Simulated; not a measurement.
System: Mg$_{15}$CuO$_{16}$ (cell charge +1, with a compensating background) (cell with a defect).

Input file:

```
crystal:
  lattice:
    - [-4.2535896552, 4.2535896552, -4.2535896552]
    - [4.2535896552, 4.2535896552, 4.2535896552]
    - [4.2535896552, -4.2535896552, -4.2535896552]
  atoms:
    - { symbol: Cu, position: [0.25, 0.75, 0.0], spin: 4.0 }
    - { symbol: Mg, position: [-0.0003946511, 0.0003946511, 0.0] }
    - { symbol: Mg, position: [0.5003946511, 0.75, 0.7496053489] }
    - { symbol: Mg, position: [0.75, 0.25, 0.0] }
    - { symbol: Mg, position: [0.25, 0.0003946511, 0.7496053489] }
    - { symbol: Mg, position: [0.5003946511, 0.4996053489, 0.0] }
    - { symbol: Mg, position: [-0.0003946511, 0.2492106978, 0.7496053489] }
    - { symbol: Mg, position: [0.75, 0.75, 0.5] }
    - { symbol: Mg, position: [0.5003946511, 0.0003946511, 0.5007893022] }
    - { symbol: Mg, position: [0.7492106978, 0.4996053489, 0.7496053489] }
    - { symbol: Mg, position: [-0.0003946511, 0.75, 0.2503946511] }
    - { symbol: Mg, position: [0.25, 0.25, 0.5] }
    - { symbol: Mg, position: [-0.0003946511, 0.4996053489, 0.4992106978] }
    - { symbol: Mg, position: [0.7507893022, 0.0003946511, 0.2503946511] }
    - { symbol: Mg, position: [0.5003946511, 0.2507893022, 0.2503946511] }
    - { symbol: Mg, position: [0.25, 0.4996053489, 0.2503946511] }
    - { symbol: O, position: [0.25, 0.5054590803, 0.7554590803] }
    - { symbol: O, position: [0.0054590803, 0.75, 0.7554590803] }
    - { symbol: O, position: [0.5, 0.5, 0.5] }
    - { symbol: O, position: [0.75, 0.0, 0.75] }
    - { symbol: O, position: [0.25, 0.75, 0.5] }
    - { symbol: O, position: [0.5, 0.25, 0.75] }
    - { symbol: O, position: [0.0, 0.0, 0.5] }
    - { symbol: O, position: [0.75, 0.5, 0.25] }
    - { symbol: O, position: [0.4945409197, 0.75, 0.2445409197] }
    - { symbol: O, position: [0.75, 0.25, 0.5] }
    - { symbol: O, position: [0.0054590803, 0.5054590803, 0.0] }
    - { symbol: O, position: [0.25, -0.0054590803, 0.2445409197] }
    - { symbol: O, position: [0.0, 0.25, 0.25] }
    - { symbol: O, position: [0.75, 0.75, 0.0] }
    - { symbol: O, position: [0.4945409197, -0.0054590803, 0.0] }
    - { symbol: O, position: [0.25, 0.25, 0.0] }
  host:
    lattice:
      - [0.0, 2.1267948276, 2.1267948276]
      - [2.1267948276, 0.0, 2.1267948276]
      - [2.1267948276, 2.1267948276, 0.0]
    atoms:
      - { symbol: Mg, position: [0.0, 0.0, 0.0] }
      - { symbol: O, position: [0.5, 0.5, 0.5] }
total_charge: 1
basis:
  ecutwfc: 420
  xc_grid: 2
kpoints:
  mp_grid: { grid: [2, 2, 2], shift: [0.5, 0.5, 0.5] }
hamiltonian:
  xc: pbe
scf:
  occupations: { method: gaussian, width: 0.01 }
output:
  forces: true
  stress: false
  eigenvalues: true
  populations: true
  charged_corrections:
    defect_position: [0.25, 0.75, 0.0]
    epsilon: [[11.1915, 0.0, 0.0], [0.0, 11.1915, 0.0], [0.0, 0.0, 11.1915]]
  write_density: true
  write_potential: true
  elf: true
  volumetric_format: npy
magnetization:
  spin_polarized: true
relax:
  adjacent_minimum: "off"
  f_tol: 0.025
  max_steps: 45
```

Launched as:

```sh
dft run input.yaml --threads 4 --pin off --max-ram 6144MiB --backend cpu --events-out ev --progress --plain --runs-dir out
```

The fields are those of the relaxed geometry.

Spin-polarised.

Theory: DFT PBE, scalar-relativistic, plane waves, PAW.

**Predict the valence pseudo-density, electron localisation function and spin density between the atoms.**

Cu–O (2.08 Å): the density is about 0.48 e/Å³ at the midpoint; the ELF peaks at about 0.80 in the valence shell of O, 0.6 Å from its nucleus, and is about 0.20 at the midpoint: no localised pair shows between them.
Mg–O (2.13 Å): ρ is about 0.32 e/Å³ halfway; the ELF peaks at about 0.85 in the valence shell of O, 0.6 Å from its nucleus, and is about 0.35 at the midpoint; an ionic contact with no shared pair.
Mg–O (2.17 Å): ρ is about 0.27 e/Å³ halfway; the ELF peaks at about 0.80 in the valence shell of O, 0.6 Å from its nucleus, and is about 0.25 at the midpoint: a largely ionic contact.
The spin density sits on Cu: +0.9 μB in one cell of 32 atoms, with smaller moments on O (up to +0.15 μB): with much of the spin spread outside that site. The cell of the calculation (32 atoms) carries 2.0 μB of net spin moment.

**Metal or insulator at this level of theory?**

It is gapped, with a Kohn–Sham gap of 0.84 eV on the k-point mesh, an upper bound to the gap of this method.

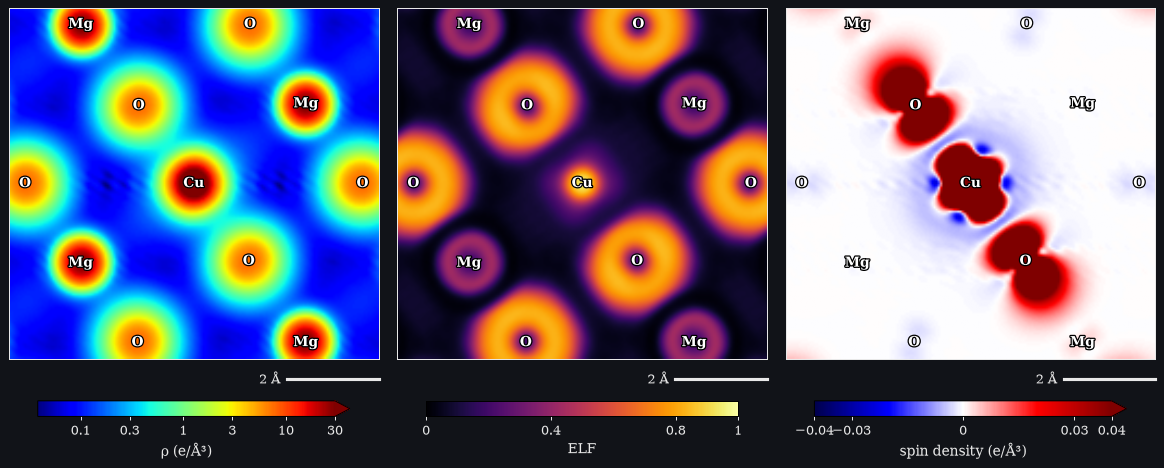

Computed valence pseudo-density, electron localisation function and spin density on the (101̄) plane of the calculation cell, in this order. 

In a PAW calculation such maps are meaningful between the atoms, not at the nuclei.

Run time: a run of the PBE relaxation behind this (32 atoms in its input) took 30 s (wall time) on 4 threads of Arm Neoverse N1, with a peak memory of 1.1 GiB. The machine was shared, so the time is rough. The program was a development build.
